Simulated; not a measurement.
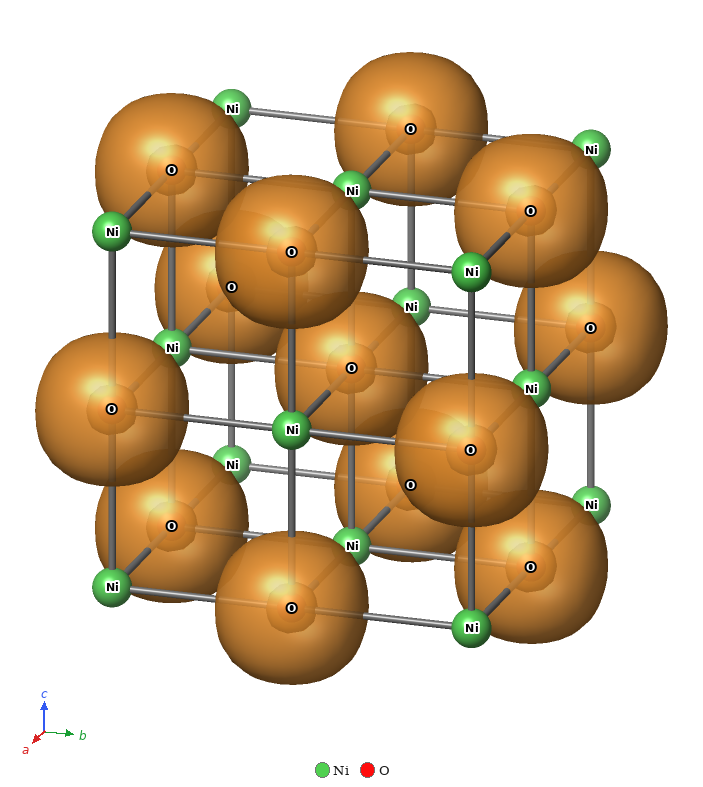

Figure. NiO. Isosurface of the electron localisation function at 0.6 (orange), seen at an oblique angle. Core shells and regions of very low density are left out. Sticks mark near contacts.

Space group Fm-3m; computed pressure about 2 GPa in this cell; spin-polarised.

Theory: Kohn-Sham DFT of a periodic cell, PBE, built-in PAW.

In a PAW calculation such maps are meaningful between the atoms, not at the nuclei.

> Describe the localisation domains.

At this value the surface marks out four regions wrapped around O (the valence shell of each), counted in one cell of 8 atoms. Any copies at cell faces, edges or corners count once.

Values along the shortest contacts:
Ni–O (2.10 Å): the ELF peaks at about 0.80 in the valence shell of O, 0.6 Å from its nucleus, and is about 0.15 at the midpoint: no localised pair shows between them.

> How are the moments arranged in this solution?

Parallel moments, as they must be, since the calculation's own cell holds one magnetic site; site moments Ni: +1.4 μB (×4) in one cell of 8 atoms, with smaller moments on O (up to +0.29 μB).

Time and hardware: a run of the PBE single point behind this (2 atoms in its input) took 5.2 s of wall time on one thread of Intel Xeon at 2.3 GHz, with a peak memory of 0.34 GiB. Launch command: `dft run input.yaml --threads 1 --pin off --max-ram 3584MiB --backend cpu --events-out ev --progress --plain --runs-dir out`. The host was shared, and the program was a development build.
